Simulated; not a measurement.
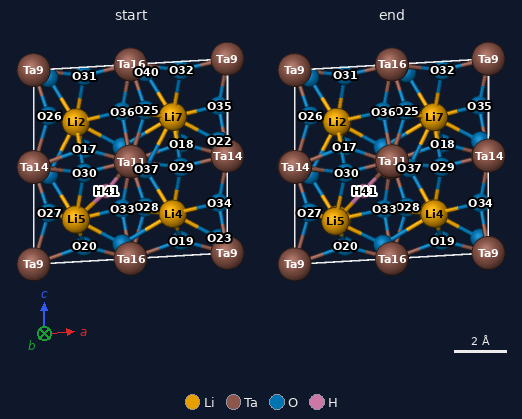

The structure of a defect cell of composition Li8Ta8HO24 before (left) and after (right) a relaxation, at one scale.

Style: ball-and-stick. Shown: the cell of the calculation, along the b axis.

Case: H interstitial, charge +0, atoms relaxed at the host's cell.

The calculation used DFT PBE, scalar-relativistic, plane waves, PAW. Settings: plane-wave cutoff 420 eV; k-point mesh 2 × 2 × 2; occupations gaussian; smearing width 0.01 eV; mesh shifted by (0.5, 0.5, 0.5); collinear spin; atoms relaxed in a fixed cell; force threshold 0.025 eV/Å; at most 45 steps.

Summarise the run.

Answer. The largest move is that of the H atom, 0.14 Å roughly along −a. By element the largest moves are H 0.14 Å, O 0.12 Å, Li 0.12 Å, Ta 0.06 Å. The cell doesn't change. Among the contacts that change: Li–Ta 3.033 → 2.922 Å, Li–O 2.307 → 2.206 Å, Li–O 2.068 → 2.113 Å, H–Li 1.995 → 2.040 Å. Among the angles between lasting bonds that change: O–Li–O 151.0° → 155.9°, Ta–O–Ta 141.6° → 137.2°, Li–O–Li 120.0° → 124.3°. The energy falls by 0.234 eV per cell of the calculation in 6 geometry steps. Largest force component: 1.4 eV/Å at the start, 0.019 eV/Å at the end. The run took 3.7 min on 4 threads of Intel(R) Xeon(R) Platinum 8259CL CPU @ 2.50GHz (Skylake/Cascade Lake), with other jobs on the host, peak memory 2 GiB.

Limits of the set-up: the periodic images lie only 7.6 Å apart, so the values are limited by the cell's size.
